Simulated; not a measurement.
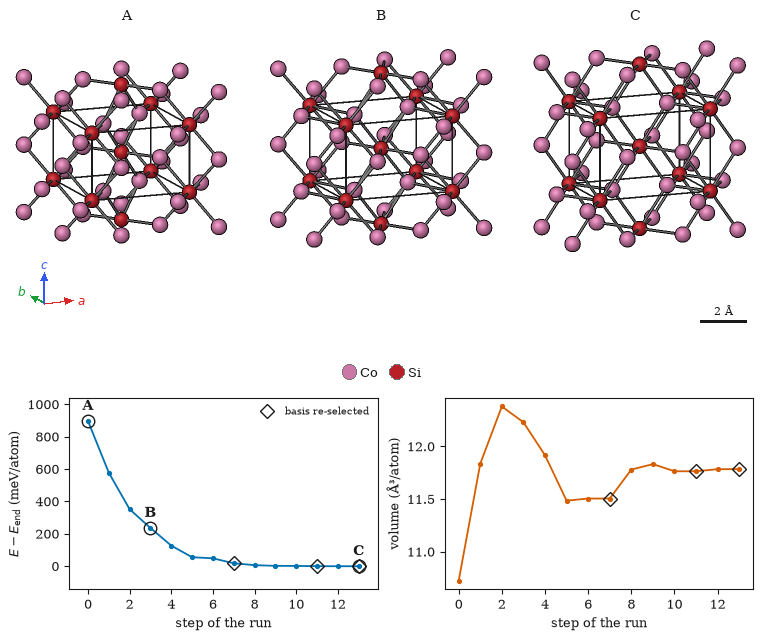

Frames of a relaxation of crystalline Co$_{2}$Si (a generated structure, set up in Pnnm) (coarse preliminary run), marked on the history of the run. A ball-and-stick model of the cell of the calculation, seen slightly off an axis.

Case: C → Si on all its sites, cell and atoms relaxed.

All numbers below come from an electronic-structure code, DFT PBEsol, scalar-relativistic, plane waves, PAW.

The input:
```yaml
crystal:
  lattice:
    - [4.6099759117, 0.0, 0.0]
    - [0.0, 4.5969704592, 0.0]
    - [0.0, 0.0, 3.0365604561]
  atoms:
    - { symbol: Co, position: [0.7439186832, 0.647025583, 0.0] }
    - { symbol: Co, position: [0.2439186832, 0.852974417, 0.5] }
    - { symbol: Co, position: [0.2560813168, 0.352974417, 0.0] }
    - { symbol: Co, position: [0.7560813168, 0.147025583, 0.5] }
    - { symbol: Si, position: [0.0, 0.0, 0.0] }
    - { symbol: Si, position: [0.5, 0.5, 0.5] }
basis:
  ecutwfc: 420
kpoints:
  mp_grid: { grid: [4, 4, 6] }
hamiltonian:
  xc: pbesol
scf:
  occupations: { method: gaussian, width: 0.1 }
output:
  forces: true
  stress: true
  eigenvalues: true
relax:
  adjacent_minimum: "off"
  f_tol: 0.05
  max_steps: 60
  cell: { stress_tol: 0.5 }
```

Command:
```bash
dft run input.yaml --threads 1 --pin off --max-ram 2560MiB --backend cpu --events-out ev --progress --plain --runs-dir out
```

Q: Describe the path.

A: The energy falls by 897 meV per atom in 10 accepted moves (13 points after the start). The largest force component goes from 1.7 to 0.021 eV/Å. The pressure goes from 47.77 to 0.00 GPa. At 3 points the geometry stayed and the basis and grid were re-selected for the new cell (energy shift of 30.5 meV per atom at most each time). The largest moves relative to the cell, 0.54 Å, are those of Co1, Co2, Co3 and Co4. Co1 goes along −b. Si stays in place. The drawn cell changes as follows: a 4.610 → 5.213 Å (+13.1 %), b 4.597 → 3.667 Å (−20.2 %), c 3.037 → 3.699 Å (+21.8 %); the volume changes by +9.9 %. Among the contacts that change: Co1–Si5 3.200 → 2.253 Å, Si5–Si5 3.037 → 3.699 Å, Co1–Si6 2.007 → 2.259 Å, Co1–Si5 (another image) 2.007 → 2.253 Å. New near contacts form, among them: Co1–Si5 (3.20 → 2.25 Å), Co2–Si6 (3.20 → 2.25 Å), Co3–Si5 (3.20 → 2.25 Å), Co4–Si6 (3.20 → 2.25 Å). Bond angles that change, for instance: Si5–Co2–Si6 127.0° → 109.5°, Co1–Si6–Co2 93.3° → 109.5°, Co1–Si6–Co4 86.7° → 70.5°. Within 0.06 Å the space group is Pnnm at the start and Fm-3m at the end; at a tighter tolerance it can be lower. Energy changes below include the shifts from bases selected anew. From step 0 to 3: Co atoms move most (0.37 Å), volume +14.0 %, energy −661 meV per atom. From step 3 to 13: Co atoms move most (0.28 Å), volume −3.6 %, energy −236 meV per atom.

| step | E − E(0), meV/atom | largest force component, eV/Å | pressure, GPa | volume, Å³/atom | note |
| --- | --- | --- | --- | --- | --- |
| 0 | 0.00 | 1.7309 | 47.77 | 10.725 |  |
| 1 | -319.46 | 1.0774 | 15.35 | 11.837 |  |
| 2 | -545.04 | 0.9826 | -2.34 | 12.380 |  |
| 3 | -661.02 | 0.9422 | -4.87 | 12.230 |  |
| 4 | -770.03 | 0.8248 | -4.14 | 11.917 |  |
| 5 | -841.62 | 0.3752 | 0.67 | 11.486 |  |
| 6 | -848.52 | 0.0263 | 0.08 | 11.506 |  |
| 7 | -879.00 | 0.0265 | 4.68 | 11.506 | same geometry, new basis |
| 8 | -890.72 | 0.0291 | -0.19 | 11.781 |  |
| 9 | -895.03 | 0.0833 | -1.09 | 11.833 |  |
| 10 | -895.56 | 0.0036 | 0.11 | 11.765 |  |
| 11 | -897.01 | 0.0036 | 0.35 | 11.765 | same geometry, new basis |
| 12 | -897.32 | 0.0210 | 0.00 | 11.785 |  |
| 13 | -897.35 | 0.0210 | 0.00 | 11.785 | same geometry, new basis |

Limits of the set-up: an element that often carries a moment was run without spin polarisation.

The PBEsol cell relaxation behind this (6 atoms in its input) took 2 min on one thread of Arm Neoverse V1, with a peak memory of 0.35 GiB. The host was shared, and the program was a development build.
